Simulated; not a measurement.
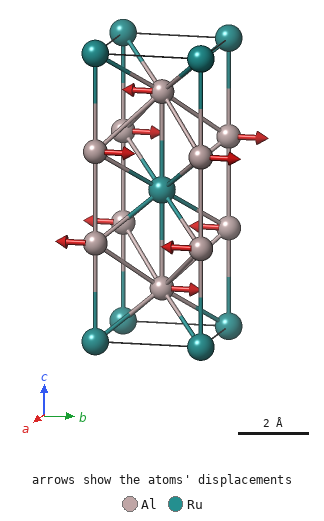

One vibrational mode of crystalline Al2Ru at the zone centre. The red arrows are the displacements of the atoms (eigenvector over the root of the mass), of arbitrary overall length and sign. The picture is a ball-and-stick view of the conventional cell (2 times the calculation's cell), seen slightly off an axis. Lengths and directions refer to the drawn axes.

All numbers below come from DFT PBEsol, scalar-relativistic, plane waves, PAW. (plane-wave cutoff 420 eV; k-point mesh 18 × 18 × 18; occupations fermi dirac; smearing width 0.15 eV; no spin polarisation)

The frequencies depend somewhat on the k-mesh and the smearing.

> What mode is this, and where does it lie in the spectrum?

This is the E_g mode (doubly degenerate; one member of the set is drawn) at 330 cm⁻¹, optical level 3 of 4, counted from below, Raman-active by symmetry. The Ru atoms stay at rest; atoms of one kind move against one another, with no net shift of their sublattice.

Timing: a run of the PBEsol phonon calculation behind this needed 4.3 min of wall time on one thread of Arm Neoverse V2, with a peak memory of 1.7 GiB. The host was shared with other jobs. The program was a development build.
